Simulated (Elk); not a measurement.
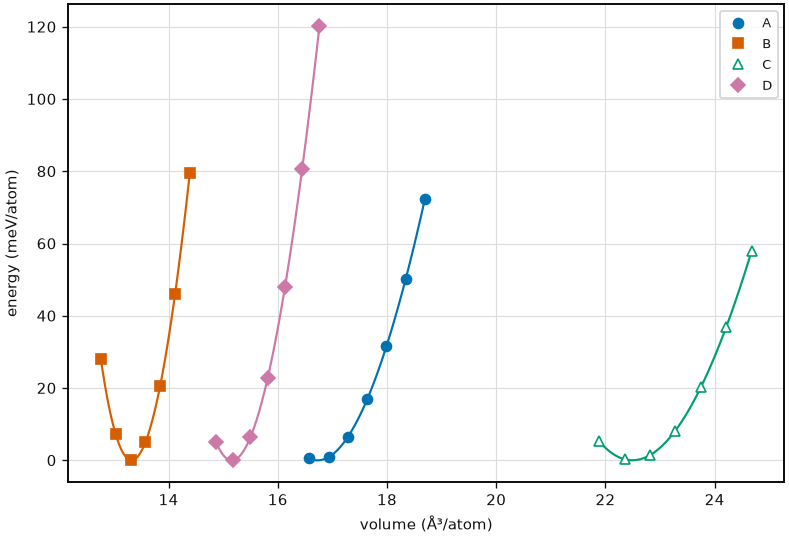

The picture above shows the energy against volume, with one curve for each element, for Pt, Ru, Ti and Zr (all in space group P6_3/mmc (No. 194)). The labels are replaced by letters.

Method: all-electron LAPW DFT, no spin polarisation; energies at scaled volumes of the given cell, shape and fractions fixed, counted from the fit's minimum, third-order Birch-Murnaghan fit (Elk 11.2.3 (patched build)). Level: PBEsol.

- occupations: Fermi–Dirac
- smearing width: 0.05 eV
- potentials: APW+lo converged

**Which letter stands for which compound?**

A: Ti; B: Ru; C: Zr; D: Pt.

Caveats: spin-orbit coupling left out, heavy elements (Pt); the atomic fractions, and in a volume scan the shape, are frozen while scaling, which makes layered, chain and framework solids too stiff.

Wall times with 2 atoms in the input: PBEsol single point (3 runs), 6.2 to 16 min each; PBEsol equation of state, 9.3 min. They ran on 2 threads of Arm Neoverse V1 or Arm Neoverse V2. This isn't a like-for-like benchmark. The hosts were shared, so the times are rough.
